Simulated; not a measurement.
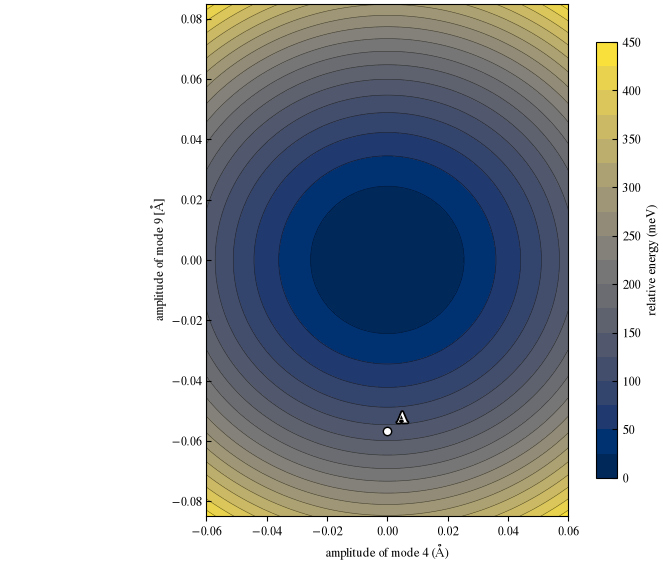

BN (P6_3mc, No. 186; 8 atoms in the cell). The energy is mapped over two normal modes frozen in (zone-centre modes of the 8-atom cell of this scan, which folds in the wave vector (0, 1/2, 1/2) of the primitive cell). The first coordinate is: amplitude of mode 4 (472 cm⁻¹), largest displacement; the second: amplitude of mode 9 (616 cm⁻¹), largest displacement. Nothing is relaxed (the cell and all other modes fixed). The scan uses a 7 × 7 grid; 16 points were computed and 33 follow by symmetry. Points are written as (first, second). All energies are given in meV per cell relative to the lowest grid point. These are results of DFT PBE, scalar-relativistic, plane waves, PAW, not measurements. Settings: cutoff 520 eV, k-mesh 10×10×10, gaussian smearing 0.05 eV, no spin polarisation.

Drawn: filled contours, the point A. Between grid points the surface is interpolated.

> Is A at rest? If not, where is it pushed?

A, at (0.00 Å, −0.057 Å), is not a stationary point. The computed force is nearly zero along the first coordinate and 4700 meV for each Å towards larger values of the second coordinate.

PAW datasets: the set soft_1.

The run behind this (8 atoms in its input) needed 15 min (wall time) on 2 threads of Arm Neoverse N1. The command was `dft run input.yaml --threads 2 --pin off --max-ram 4096MiB --backend cpu --events-out ev --progress --plain --runs-dir out`. The host was shared with other jobs. The program was a development build.
